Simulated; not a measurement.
# Al15CdO24 (cell with a defect): what the fields show

The calculation's input:

```
crystal:
  lattice:
    - [-4.7738611996, -2.7561900487, 4.3382850848]
    - [4.7738611996, -2.7561900487, 4.3382850848]
    - [0.0, 5.5123800973, 4.3382850848]
  atoms:
    - { symbol: Cd, position: [0.1479209713, 0.1479209713, 0.1479209713], spin: 0.143 }
    - { symbol: Al, position: [0.6479209713, 0.6479209713, 0.1479209713] }
    - { symbol: Al, position: [0.6479209713, 0.1479209713, 0.6479209713] }
    - { symbol: Al, position: [0.1479209713, 0.6479209713, 0.6479209713] }
    - { symbol: Al, position: [0.3520790287, 0.3520790287, 0.3520790287] }
    - { symbol: Al, position: [0.8520790287, 0.8520790287, 0.3520790287] }
    - { symbol: Al, position: [0.8520790287, 0.3520790287, 0.8520790287] }
    - { symbol: Al, position: [0.3520790287, 0.8520790287, 0.8520790287] }
    - { symbol: Al, position: [0.6479209713, 0.6479209713, 0.6479209713] }
    - { symbol: Al, position: [0.1479209713, 0.1479209713, 0.6479209713] }
    - { symbol: Al, position: [0.1479209713, 0.6479209713, 0.1479209713] }
    - { symbol: Al, position: [0.6479209713, 0.1479209713, 0.1479209713] }
    - { symbol: Al, position: [0.8520790287, 0.8520790287, 0.8520790287] }
    - { symbol: Al, position: [0.3520790287, 0.3520790287, 0.8520790287] }
    - { symbol: Al, position: [0.3520790287, 0.8520790287, 0.3520790287] }
    - { symbol: Al, position: [0.8520790287, 0.3520790287, 0.3520790287] }
    - { symbol: O, position: [0.4029299275, 0.5970700725, 0.75] }
    - { symbol: O, position: [0.9029299275, 0.0970700725, 0.75] }
    - { symbol: O, position: [0.9029299275, 0.5970700725, 0.25] }
    - { symbol: O, position: [0.4029299275, 0.0970700725, 0.25], spin: 0.143 }
    - { symbol: O, position: [0.4029299275, 0.25, 0.5970700725] }
    - { symbol: O, position: [0.9029299275, 0.75, 0.5970700725] }
    - { symbol: O, position: [0.9029299275, 0.25, 0.0970700725], spin: 0.143 }
    - { symbol: O, position: [0.4029299275, 0.75, 0.0970700725] }
    - { symbol: O, position: [0.5970700725, 0.75, 0.4029299275] }
    - { symbol: O, position: [0.0970700725, 0.25, 0.4029299275], spin: 0.143 }
    - { symbol: O, position: [0.0970700725, 0.75, 0.9029299275] }
    - { symbol: O, position: [0.5970700725, 0.25, 0.9029299275] }
    - { symbol: O, position: [0.75, 0.4029299275, 0.5970700725] }
    - { symbol: O, position: [0.25, 0.9029299275, 0.5970700725] }
    - { symbol: O, position: [0.25, 0.4029299275, 0.0970700725], spin: 0.143 }
    - { symbol: O, position: [0.75, 0.9029299275, 0.0970700725] }
    - { symbol: O, position: [0.25, 0.5970700725, 0.4029299275] }
    - { symbol: O, position: [0.75, 0.0970700725, 0.4029299275] }
    - { symbol: O, position: [0.75, 0.5970700725, 0.9029299275] }
    - { symbol: O, position: [0.25, 0.0970700725, 0.9029299275], spin: 0.143 }
    - { symbol: O, position: [0.5970700725, 0.4029299275, 0.25] }
    - { symbol: O, position: [0.0970700725, 0.9029299275, 0.25], spin: 0.143 }
    - { symbol: O, position: [0.0970700725, 0.4029299275, 0.75] }
    - { symbol: O, position: [0.5970700725, 0.9029299275, 0.75] }
  host:
    lattice:
      - [2.3869305998, 1.3780950243, 4.3382850848]
      - [-2.3869305998, 1.3780950243, 4.3382850848]
      - [0.0, -2.7561900487, 4.3382850848]
    atoms:
      - { symbol: Al, position: [0.1479209713, 0.1479209713, 0.1479209713] }
      - { symbol: Al, position: [0.3520790287, 0.3520790287, 0.3520790287] }
      - { symbol: Al, position: [0.6479209713, 0.6479209713, 0.6479209713] }
      - { symbol: Al, position: [0.8520790287, 0.8520790287, 0.8520790287] }
      - { symbol: O, position: [0.944140145, 0.555859855, 0.25] }
      - { symbol: O, position: [0.444140145, 0.75, 0.055859855] }
      - { symbol: O, position: [0.555859855, 0.25, 0.944140145] }
      - { symbol: O, position: [0.25, 0.944140145, 0.555859855] }
      - { symbol: O, position: [0.75, 0.055859855, 0.444140145] }
      - { symbol: O, position: [0.055859855, 0.444140145, 0.75] }
basis:
  ecutwfc: 420
  xc_grid: 2
kpoints:
  mp_grid: { grid: [2, 2, 2], shift: [0.5, 0.5, 0.5] }
hamiltonian:
  xc: pbesol
scf:
  occupations: { method: gaussian, width: 0.02 }
  lower_state_search: "off"
output:
  forces: true
  stress: false
  eigenvalues: true
  populations: true
  charged_corrections:
    defect_position: [0.14792097, 0.14792097, 0.14792097]
    epsilon: [[9.717, 0.0, 0.0], [0.0, 9.717, 0.0], [0.0, 0.0, 11.8055]]
  write_density: true
  write_potential: true
  elf: true
  volumetric_format: npy
magnetization:
  spin_polarized: true
relax:
  adjacent_minimum: "off"
  f_tol: 0.03
  max_steps: 40
```

Launched as:

```sh
dft run input.yaml --threads 8 --pin off --max-ram 16384MiB --backend cpu --events-out ev --progress --plain --runs-dir out
```

The fields are those of the run's last geometry, not of the input's.

Spin-polarised.

Method: DFT PBEsol, scalar-relativistic, plane waves, PAW.

Core electrons are frozen (PAW), and the valence fields are smoothed inside the atomic spheres.

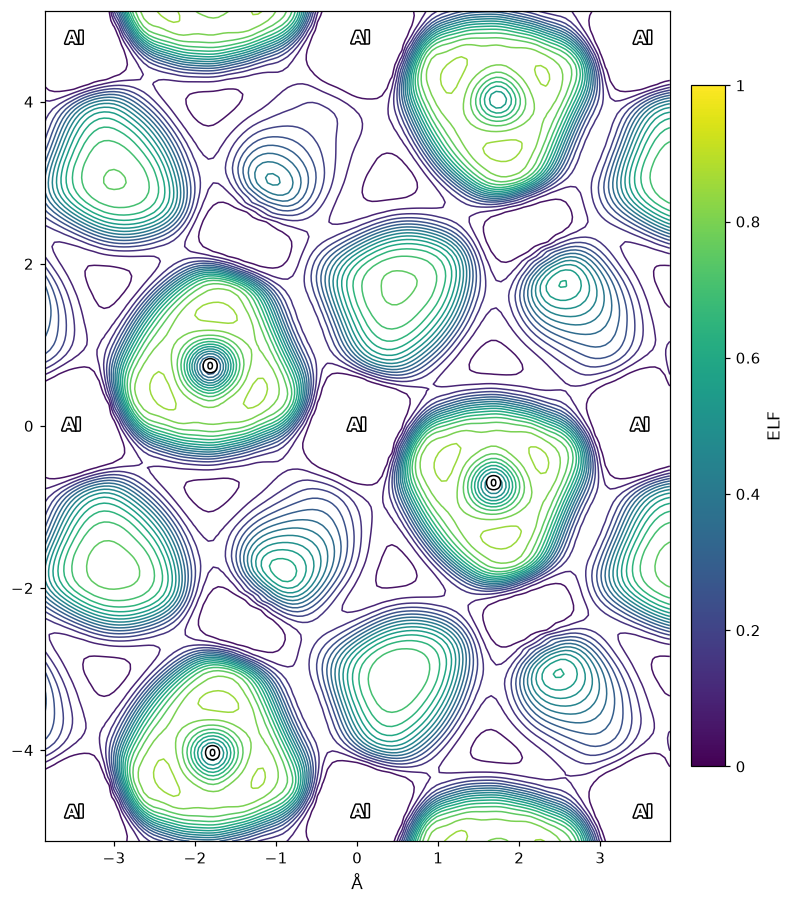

Figure 1. ELF on the (101) plane of the calculation cell.

### Interpret the plot.

Atoms in the plane: Al and O.
Atoms just off the plane (Al, 0.5 Å away and O, 0.3 Å away) can leave unmarked features too.


Al–O (1.96 Å): the ELF peaks at about 0.85 in the valence shell of O, 0.7 Å from its nucleus, and is about 0.80 at the midpoint.

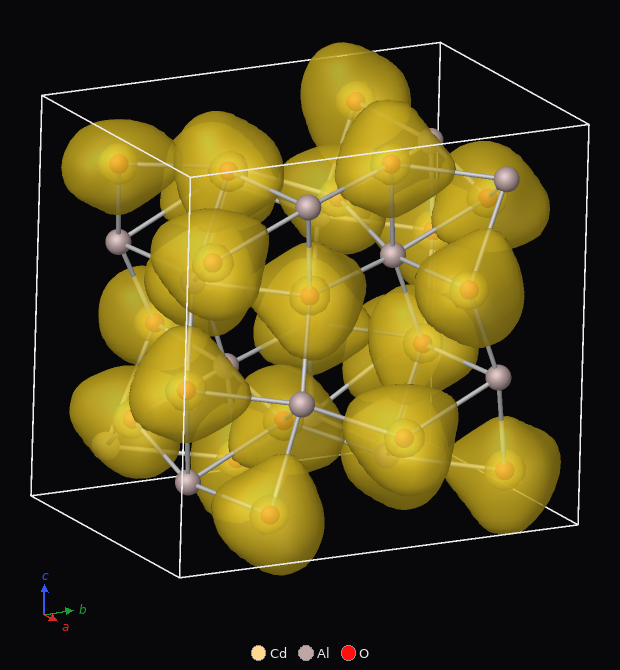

Figure 2. Isosurface of the ELF at 0.65 (yellow), seen slightly off an axis. Only the valence region is drawn (cores and ρ < 0.01 e/Å³ removed). Sticks mark near contacts.

### What do the ELF domains correspond to?

The ELF exceeds this value in 24 regions on O in which the atom's valence shell and bonds are merged, counted in one cell of 40 atoms. Regions shared between cells count once. Along the contacts the grid gives the following. Al–O (1.81 Å): the ELF peaks at about 0.85 in the valence shell of O, 0.7 Å from its nucleus, and is about 0.85 at the midpoint. Cd–O (2.04 Å): the ELF peaks at about 0.80 in the valence shell of O, 0.6 Å from its nucleus, and drops to about 0.15 between the two atoms: no localised pair shows between them.

Timing: the PBEsol relaxation behind this (40 atoms in its input) took 29 s (wall time) on 8 threads of Arm Neoverse V2, with a peak memory of 1 GiB. The machine was shared, and the program was a development build.
